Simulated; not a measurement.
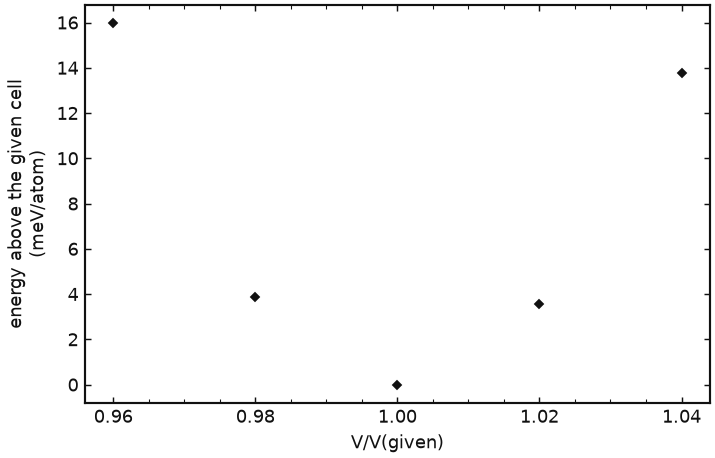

Plotted: energy above the given cell against V/V(given) for Cr₂B, space group I4/mcm (No. 140).

The given structure:
```
Cr B
1.0
    -2.52054    2.52054    2.10216
     2.52054   -2.52054    2.10216
     2.52054    2.52054   -2.10216
Cr B
4 2
Direct
  0.66502 0.16502 0.83004
  0.16502 0.33498 0.50000
  0.33498 0.83498 0.16996
  0.83498 0.66502 0.50000
  0.25000 0.25000 0.00000
  0.75000 0.75000 0.00000
```

Method: plane-wave density functional theory, PAW datasets, Gaussian smearing 0.05 eV: equation of state, the given zero-pressure cell scaled in volume with shape and atoms relaxed (as far as symmetry leaves them free). Level: LDA, collinear spin. The state reached is without moments.

```tsv
setting	value
exact exchange fraction	0
fraction rule	fixed
exchange screening	0 1/Å
wave cutoff	420 eV
k mesh	8×8×8
```

V(given) is 8.90 Å³/atom.

From this curve and the settings, what does the calculation give for the pressure at the same points?

The pressure falls from 14.86 GPa at V/V(given) 0.96 to −11.95 GPa at 1.04, and changes sign near 1.00.

| V/V(given) | pressure (GPa) |
| --- | --- |
| 0.96 | 14.86 |
| 0.98 | 7.08 |
| 1.00 | 0.06 |
| 1.02 | −6.26 |
| 1.04 | −11.95 |

Note: in some of the runs the starting moments died away.

Timing: 5 of the runs behind this (LDA fixed-volume relaxation; inputs of 6 atoms) needed 27 to 31 s of wall time each (median 29 s), on 4 threads of Arm Neoverse V1. Launch command: `dft run input.yaml --threads 4 --pin off --max-ram 8192MiB --backend cpu --events-out ev --progress --plain --runs-dir out`. The hosts were shared, so the times are rough. The program was a development build.
